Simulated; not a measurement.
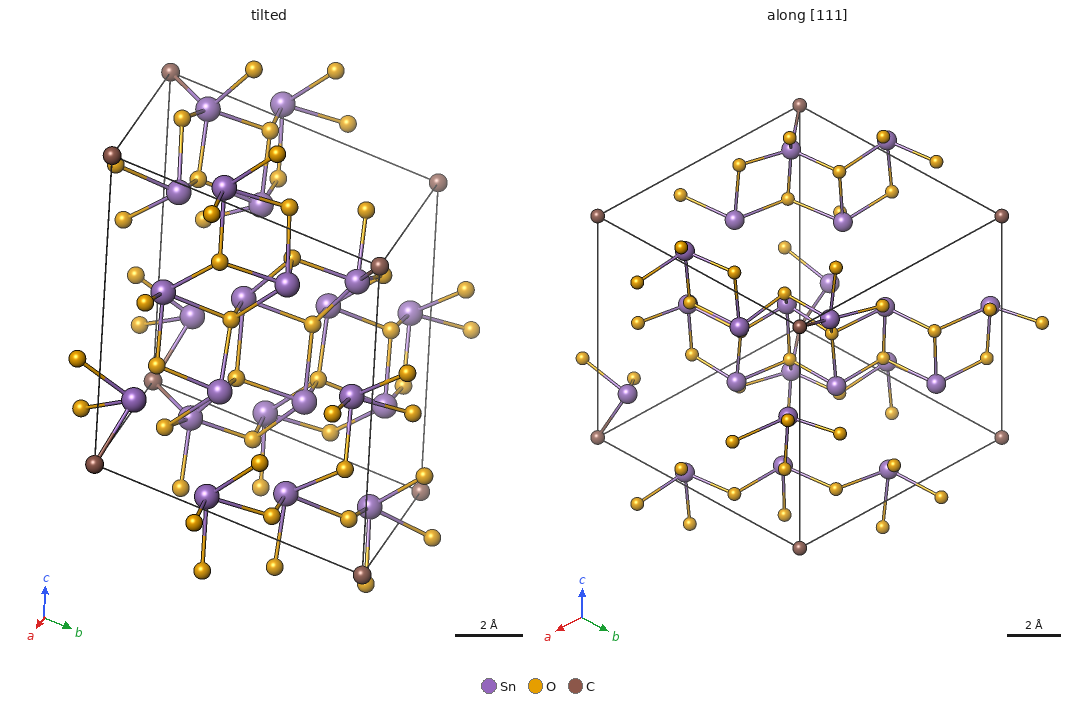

Structure drawing (ball-and-stick), viewed slightly off an axis and along [111]. The simulation cell is drawn as a box. Some atoms of the next cells are drawn as well. Cell: a = 9.248 Å, b = 9.248 Å, c = 9.248 Å, α = 107.47°, β = 107.47°, γ = 113.56°.

The stoichiometry is Sn16CO16. There is no symmetry operation other than the lattice translations (P1). The cell comprises 1 formula unit: 16 Sn, 1 C, 16 O. About every C there are three Sn at about 2.1 to 2.4 Å. The bonds build a three-dimensional framework.

Its origin is a structure listed in the Materials Project, repeated into a supercell with a point defect put in. The atoms were relaxed in a fixed cell with DFT PBE, scalar-relativistic, plane waves, PAW.

The PBE relaxation behind this (33 atoms in its input) took 26 min on 4 threads of Intel Xeon Platinum 8375C (Ice Lake), with a peak memory of 3.3 GiB. The host was shared, and the program was a development build.
